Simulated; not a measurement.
System: Ga₃Pt₂, space group P-3m1 (No. 164).

Structure:
```cif
data_structure
_symmetry_space_group_name_H-M 'P 1'
_symmetry_Int_Tables_number 1
_cell_length_a 4.2380
_cell_length_b 4.2381
_cell_length_c 5.2601
_cell_angle_alpha 90.000
_cell_angle_beta 90.000
_cell_angle_gamma 119.999
_cell_volume 81.82
loop_
_atom_site_label
_atom_site_type_symbol
_atom_site_fract_x
_atom_site_fract_y
_atom_site_fract_z
_atom_site_occupancy
Ga1 Ga 0.00000 0.00000 0.00000 1
Ga2 Ga 0.33333 0.66667 0.64350 1
Ga3 Ga 0.66667 0.33333 0.35650 1
Pt1 Pt 0.33333 0.66667 0.16690 1
Pt2 Pt 0.66667 0.33333 0.83310 1
```

Calculation: volume, enthalpy and cell of a crystal along a series of hydrostatic pressures at zero temperature, keeping its symmetry; changes are against the given cell; the k mesh follows the cell and the gap; plane waves with PAW datasets, Γ-centred k mesh. Level: r2SCAN, no spin polarisation.

| setting | value |
| --- | --- |
| wave cutoff | 500 eV |
| occupations | Gaussian |
| k mesh at zero pressure | 12×12×8 |
| smearing width at zero pressure | 0.1 eV |

Predict the volume change against applied pressure. The applied pressure takes the values −3, 0, 3, 8, 15, 30 GPa.

The volume change falls from 2.14 % at applied pressure −3 GPa to −12.82 % at 30 GPa. The solid is metallic at every point.

| applied pressure (GPa) | volume change (%) |
| --- | --- |
| −3 | 2.14 |
| 0 | 0.00 |
| 3 | −1.85 |
| 8 | −4.54 |
| 15 | −7.67 |
| 30 | −12.82 |

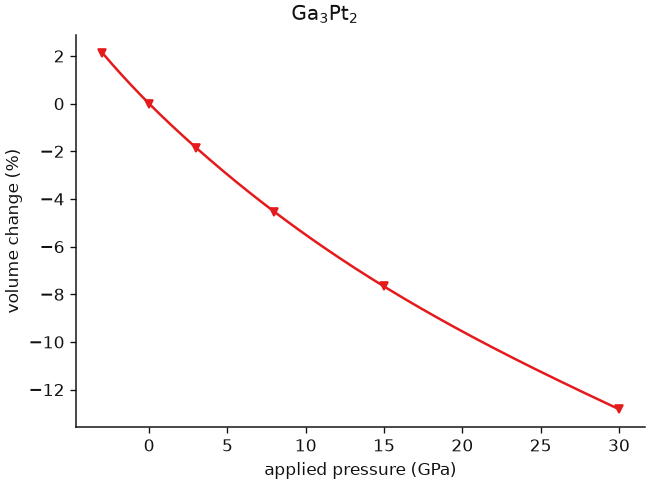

Time and hardware: 6 timed runs behind this (inputs of 5 atoms) took 4.3 to 8.1 min of wall time each (median 5 min), on one thread of Arm Neoverse V1. Of these: r2SCAN cell relaxation, 8.1 min. Launch command: `dft run input.yaml --threads 1 --pin off --max-ram 2560MiB --backend cpu --events-out ev --progress --plain --runs-dir out`. The hosts were shared with other jobs. The program was a development build.
